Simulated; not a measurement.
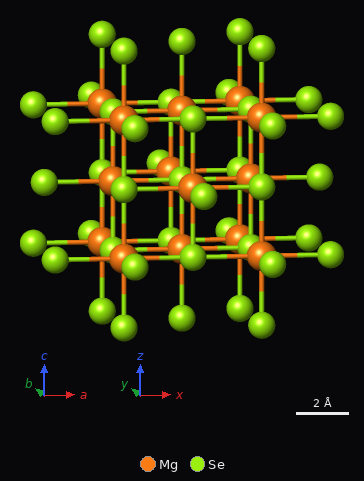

Energy scan for crystalline MgSe (Fm-3m), in which the cell is strained equally along x and y and separately along z, with the atoms kept at their fractional coordinates. x, y and z are the Cartesian axes of the input. The picture shows the reference cell. The picture is a ball-and-stick view of the conventional cell (4 times the calculation's cell), seen along the b axis, with a slight tilt. Lengths and directions refer to the drawn axes.

Computed with DFT r2SCAN, scalar-relativistic, plane waves, PAW. Settings: plane-wave cutoff 500 eV; k-point mesh 8 × 8 × 8; occupations gaussian; smearing width 0.05 eV; no spin polarisation. Energies (free energies at the smearing named) are counted from the cell as listed in its source, which wasn't relaxed.

Input file:
```yaml
crystal:
  lattice:
    - [0.0, 2.7255, 2.7255]
    - [2.7255, 0.0, 2.7255]
    - [2.7255, 2.7255, 0.0]
  atoms:
    - { symbol: Mg, position: [0.0, 0.0, 0.0] }
    - { symbol: Se, position: [0.5, 0.5, 0.5] }
basis:
  ecutwfc: 500
kpoints:
  mp_grid: { grid: [8, 8, 8] }
hamiltonian:
  xc: r2scan
scf:
  occupations: { method: gaussian, width: 0.05 }
output:
  forces: true
  stress: true
  eigenvalues: true
  write_density: true
  write_potential: true
  elf: true
  volumetric_format: npy
```

Command:
```bash
dft run input.yaml --threads 1 --pin off --max-ram 2560MiB --backend cpu --events-out ev --progress --plain --runs-dir out
```

**What energies does the calculation give on a grid with rows −0.050, −0.025, 0.000, 0.025, 0.050 and columns −0.050, −0.025, 0.000, 0.025, 0.050 (strain along x and y; strain along z)?**

Rows: strain along x and y; columns: strain along z; values in meV/atom.

```csv
,−0.050,−0.025,0.000,0.025,0.050
−0.050,129.5,94.5,74.2,65.1,64.4
−0.025,62.6,33.9,19.6,16.1,20.7
0.000,30.4,8.2,0.0,2.2,12.2
0.025,25.1,9.4,7.3,15.2,30.6
0.050,40.2,30.9,34.9,48.6,69.5
```

In pairs of (strain along x and y; strain along z): the lowest computed point lies at (0.000, 0.000) (0.0 meV/atom), the highest at (−0.050, −0.050) (129.5 meV/atom). The valley is tilted: raising the in-plane strain is made harder by raising the strain along z. Over the ranges scanned the energy rises more along the first axis, the in-plane strain. The pressure runs from −6.8 GPa at (0.050, 0.050) to 15.4 GPa at (−0.050, −0.050).

As a map, interpolated between the computed points (dots):

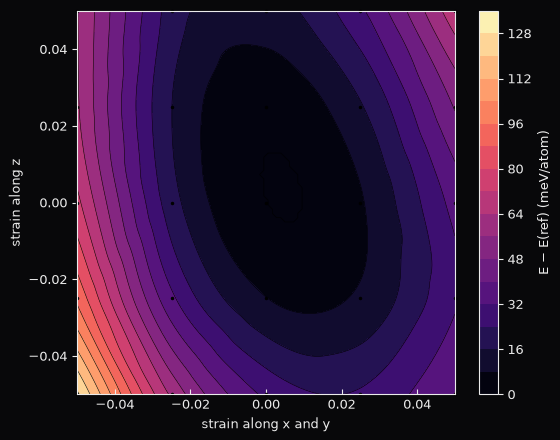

Run times: 24 of the runs behind this (r2SCAN single point; inputs of 2 atoms) took 2.5 to 6.5 s of wall time each (median 4.6 s), on one thread of Arm Neoverse V1 or Arm Neoverse V2. The hosts were shared, and the program was a development build.
